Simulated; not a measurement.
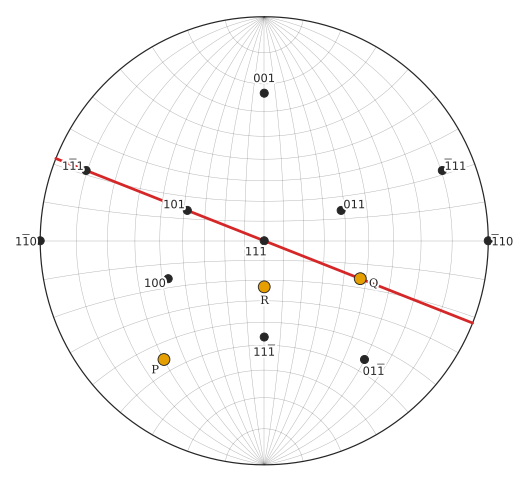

Crystal: GeP, the end point of a relaxation at fixed volume with DFT PBE, scalar-relativistic, plane waves, PAW. Stereographic projection of plane normals (upper hemisphere) centred on (1 1 1). The drawing is computed from the coordinates (standard cell, symmetry found to 0.002 Å).

a = 3.655 Å, b = 3.655 Å, c = 6.015 Å, α = 90.00°, β = 90.00°, γ = 90.00°.

Q: Index the poles marked P, Q, R.

A: P is (1 0 −1), 69.5° from the centre; Q is (0 1 0), 49.5° from the centre; R is (1 1 0), 23.2° from the centre.

Q: Which zone does the coloured great circle trace?

A: The zone [1 0 −1]: its poles satisfy h − l = 0.

Q: What is the angle between the normals of (0 1 0) and (1 −1 1), and what are their d_hkl = 1/|g|?

A: 130.5°; d = 3.655 Å and 2.374 Å.

Time and hardware: the PBE fixed-volume relaxation behind this (2 atoms in its input) took 2.5 min of wall time on one thread (processor not recorded). The program was a development build.
